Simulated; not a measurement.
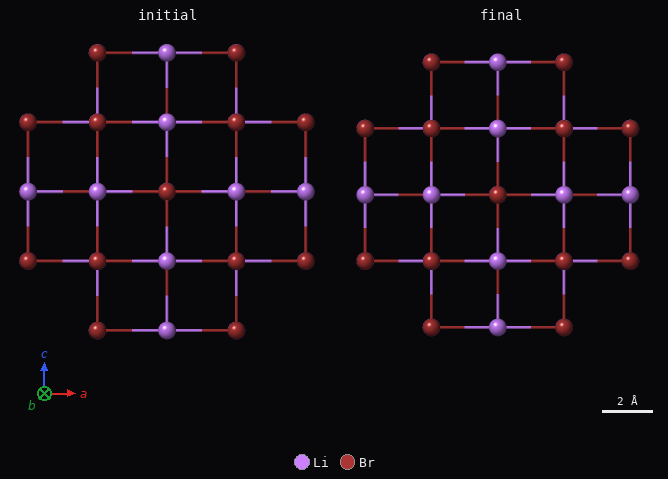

The structure of solid LiBr (a generated structure, set up in Fm-3m) before (left) and after (right) a relaxation, at one scale.

The picture is a ball-and-stick view of the conventional cell (4 times the calculation's cell), seen along the b axis. Lengths and directions refer to the drawn axes.

Case: Cs → Li, I → Br on all its sites, cell and atoms relaxed.

The calculation used DFT PBEsol, scalar-relativistic, plane waves, PAW.

Input file:
```yaml
crystal:
  lattice:
    - [0.0, 2.8321030374, 2.8321030374]
    - [2.8321030374, 0.0, 2.8321030374]
    - [2.8321030374, 2.8321030374, 0.0]
  atoms:
    - { symbol: Li, position: [0.0, 0.0, 0.0] }
    - { symbol: Br, position: [0.5, 0.5, 0.5] }
basis:
  ecutwfc: 420
kpoints:
  mp_grid: { grid: [8, 8, 8] }
hamiltonian:
  xc: pbesol
scf:
  occupations: { method: gaussian, width: 0.02 }
output:
  forces: true
  stress: true
  eigenvalues: true
relax:
  adjacent_minimum: "off"
  f_tol: 0.01
  max_steps: 60
  cell: { stress_tol: 0.1 }
```

**What changed between the two?**

No atom moves by more than 0.005 Å relative to the cell. The volume changes by −13.0 %, with a = b = c 5.664 → 5.408 Å (−4.5 %). Some distances before and after: Li1–Br2 2.832 → 2.704 Å. The space group stays Fm-3m (No. 225). The energy falls by 30.1 meV per atom in 2 accepted moves (3 points after the start). All forces vanish by symmetry, so only the cell relaxes. Pressure: −2.92 GPa at the start and 0.05 GPa at the end. At 1 point the geometry stayed and the basis and grid were re-selected for the new cell (energy shift of 0.3 meV per atom at most each time). The run took of the order of 4 core-seconds on a shared host.
